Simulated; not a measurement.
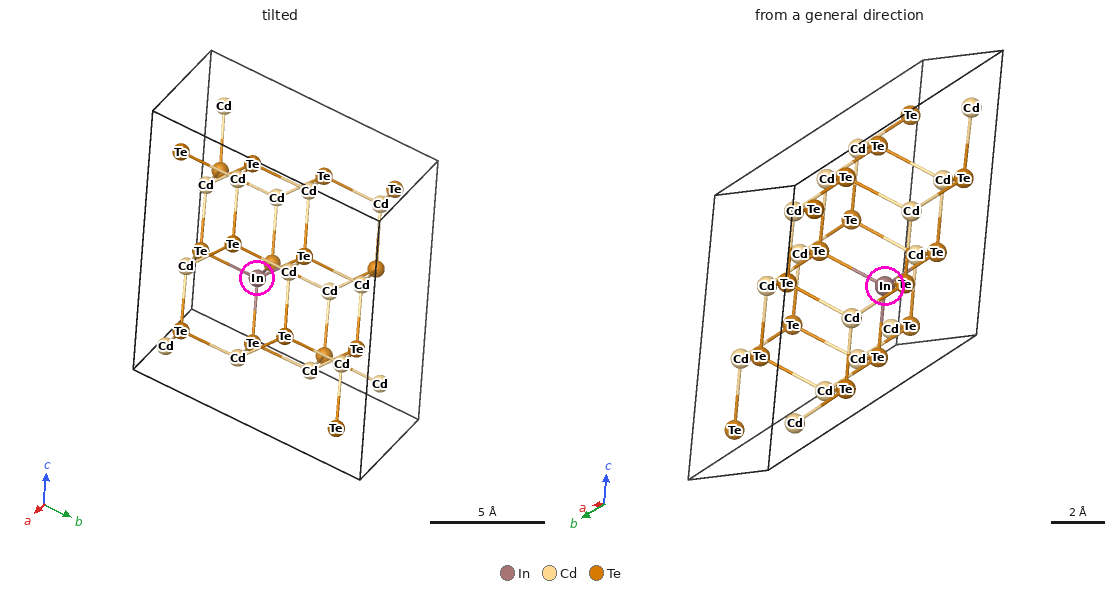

The structure above is drawn in ball-and-stick style and viewed slightly off an axis and from a general direction. The supercell is drawn as a box. The host is CdTe, in a cell of 32 sites, and the cell carries a charge of +1. A ring marks the defect's site.

### What defect is present?

Indium on a cadmium site (a substitutional impurity). It is bonded to four Te in a tetrahedral arrangement at about 2.9 Å.

The atoms were relaxed in the host's cell with DFT PBE, scalar-relativistic, plane waves, PAW.

Cost: the PBE relaxation behind this (32 atoms in its input) took 1.9 min of wall time on 8 threads of Arm Neoverse V1, with a peak memory of 3.8 GiB. The machine was shared, and the program was a development build.
